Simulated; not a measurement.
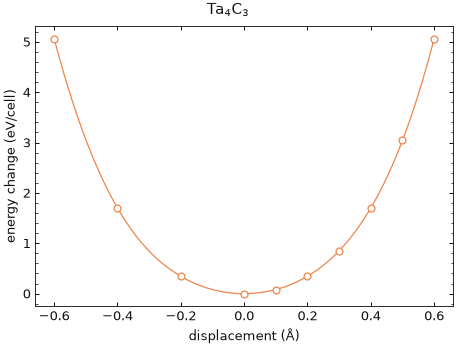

The figure shows the energy change against displacement for Ta₄C₃, space group Pm-3m (No. 221).

The given structure:
```xyz
7
Lattice="4.4248 0.0000 0.0000 0.0000 4.4248 0.0000 0.0000 0.0000 4.4248" Properties=species:S:1:pos:R:3 pbc="T T T"
Ta    0.0000    2.2124    2.2124
Ta    2.2124    0.0000    2.2124
Ta    2.2124    2.2124    0.0000
Ta    0.0000    0.0000    0.0000
C     2.2124    0.0000    0.0000
C     0.0000    2.2124    0.0000
C     0.0000    0.0000    2.2124
```

Calculation: one atom of a crystal moved along a line, all else fixed, by plane-wave density functional theory with PAW datasets, free energies less that of the undisturbed cell; scalar-relativistic. Level: r2SCAN, no spin polarisation.

- wave cutoff: 500 eV
- k mesh: 10×10×10
- occupations: Gaussian
- smearing width: 0.15 eV
- k shift: (0, 0, 0) (mesh steps)
- start: relaxed
- moved atom: 4
- direction: (−1, 0, 0) (Cartesian unit vector)

The points at displacement −0.4, 0.2 and 0.6 follow from computed ones by symmetry.

### Is the starting structure at a minimum along this coordinate?

Yes: the energy rises on both sides of the starting structure, which is therefore a minimum along this path.

### What does the calculation give for the harmonic force constant k (E = k x²/2 near the start)?

15.8 eV/Å².

Limits of the calculation: atoms far too close at some points of the scan.

Cost: 7 of the runs behind this (r2SCAN single point; inputs of 7 atoms) needed 7.9 to 32 s of wall time each (median 27 s), on 2 threads of virtual AMD Turin (Zen 5). Launch command: `dft run input.yaml --threads 2 --pin off --max-ram 5120MiB --backend cpu --events-out ev --progress --plain --runs-dir out`. The hosts were shared, and the program was a development build.
